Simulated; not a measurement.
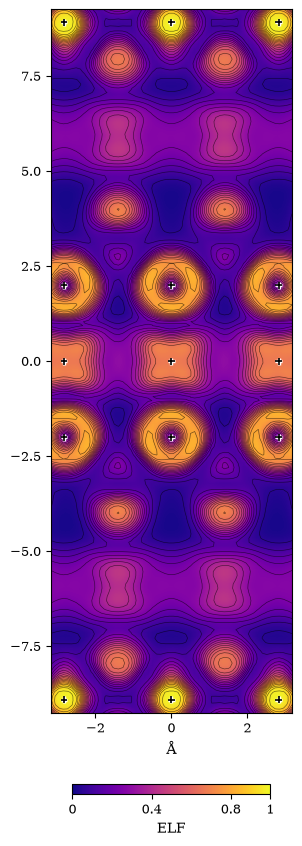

The ELF on a plane through atoms (crosses mark nuclei in the plane).

The calculation used DFT PBEsol, scalar-relativistic, plane waves, PAW.

Candidates:
A. CoPtO2, a = 2.82 Å, b = 2.82 Å, c = 17.82 Å, α = 90.00°, β = 90.00°, γ = 120.00°. Space group R-3m; a cell that goes back to a database of computed crystals (as listed there, or changed since), not necessarily the ambient phase; computed pressure about −5 GPa in this cell; computed without spin polarisation.
B. HgTe, a = 4.64 Å, b = 4.64 Å, c = 9.61 Å, α = 90.00°, β = 90.00°, γ = 120.00°. Space group P3₂21; a cell that goes back to a database of computed crystals (as listed there, or changed since), not necessarily the ambient phase.
C. InGaN2, a = 3.35 Å, b = 3.35 Å, c = 5.50 Å, α = 90.00°, β = 90.00°, γ = 120.00°. Space group P3m1; a cell that goes back to a database of computed crystals (as listed there, or changed since), not necessarily the ambient phase.

Question: Which candidate gave the map?

Answer: Candidate A: CoPtO2 on the (100) plane of the conventional cell, which holds Co, Pt and O. Pt–O (2.00 Å): the ELF peaks at about 0.85 in the valence shell of O, 0.6 Å from its nucleus, and is about 0.20 at the midpoint.

Wall-clock times: PBEsol single point (2 runs, 4 to 6 atoms), 28 to 51 s each; PBEsol cell relaxation (4 atoms), 78 s. They ran on one thread of Intel Xeon 6975P-C (Granite Rapids). Launch command: `dft run input.yaml --threads 1 --pin off --max-ram 2560MiB --backend cpu --events-out ev --progress --plain --runs-dir out`. This isn't a like-for-like benchmark. The hosts were shared, and the program was a development build.
